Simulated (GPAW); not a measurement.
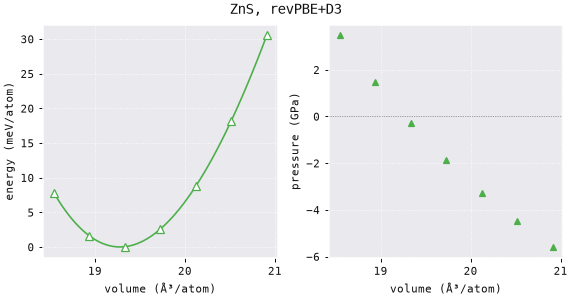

The plot gives the computed energy and pressure against volume for ZnS, space group F-43m (No. 216).

Cell as given: a = 3.821 Å, b = 3.821 Å, c = 3.821 Å, α = 60.00°, β = 60.00°, γ = 60.00°; 2 atoms.

How it was computed, with GPAW 26.7.0: PAW DFT in plane waves, on a grid or in atomic orbitals, no spin polarisation; energies at scaled volumes of the given cell, shape and fractions fixed, counted from the fit's minimum, third-order Birch-Murnaghan fit. Level: revPBE with D3.

```tsv
setting	value
k mesh	7×7×7
occupations	Fermi–Dirac
smearing width	0.05 eV
potentials	GPAW PAW data sets (gpaw data 1.2.1)
wave cutoff	600 eV
program settings	basis pw
```

Give the values behind the plot as a table.

```csv
volume (Å³/atom),energy (meV/atom),pressure (GPa)
18.54,7.82,3.48
18.94,1.62,1.48
19.33,0.04,-0.29
19.73,2.57,-1.86
20.12,8.78,-3.26
20.52,18.23,-4.50
20.91,30.55,-5.59
```

Time and hardware: the revPBE+D3 equation of state behind this (2 atoms in its input) needed 59 s on one thread of Intel Xeon Platinum 8488C (Sapphire Rapids). The host was shared with other jobs.
